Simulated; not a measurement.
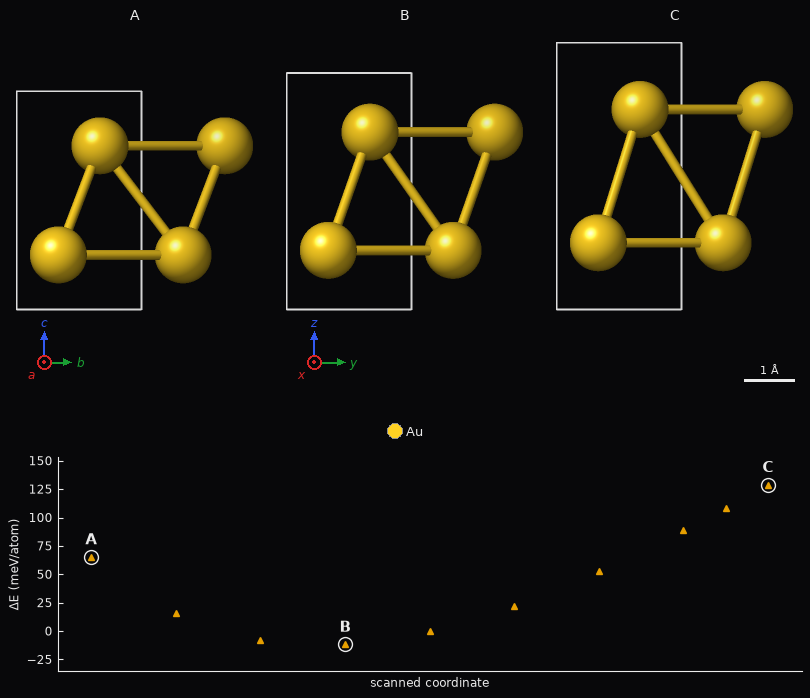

Frames of a one-coordinate scan of solid Au (P6_3/mmc). x, y and z are the Cartesian axes of the input. Style: ball-and-stick. Shown: the cell of the calculation, repeated 2 × 2 × 1 with one cell outlined, along the a axis.

These are results of DFT PBEsol, scalar-relativistic, plane waves, PAW, not measurements. (plane-wave cutoff 420 eV; k-point mesh 18 × 18 × 10; occupations gaussian; smearing width 0.15 eV; no spin polarisation). Energies (free energies at the smearing named) are counted from the cell as listed in its source, which wasn't relaxed.

Which coordinate changes from frame to frame?

The cell is strained along z alone, with the atoms kept at their fractional coordinates. In the frames the strain is −0.10 (A), −0.025 (B), 0.10 (C). Of the computed points the lowest is at the strain −0.025, −11.6 meV/atom. The unrelaxed reference is under a pressure of −6.4 GPa, which tilts the curve. The distortion keeps the space group P6_3/mmc. At the strain −0.10 the cell of the drawing goes c 4.880 → 4.392 Å.

Timing: 10 of the runs behind this (PBEsol single point; inputs of 2 atoms) needed 4 to 7.1 s of wall time each (median 4.5 s), on one thread of Arm Neoverse V2 or Intel Xeon Platinum 8488C (Sapphire Rapids). The hosts were shared with other jobs. The program was a development build.
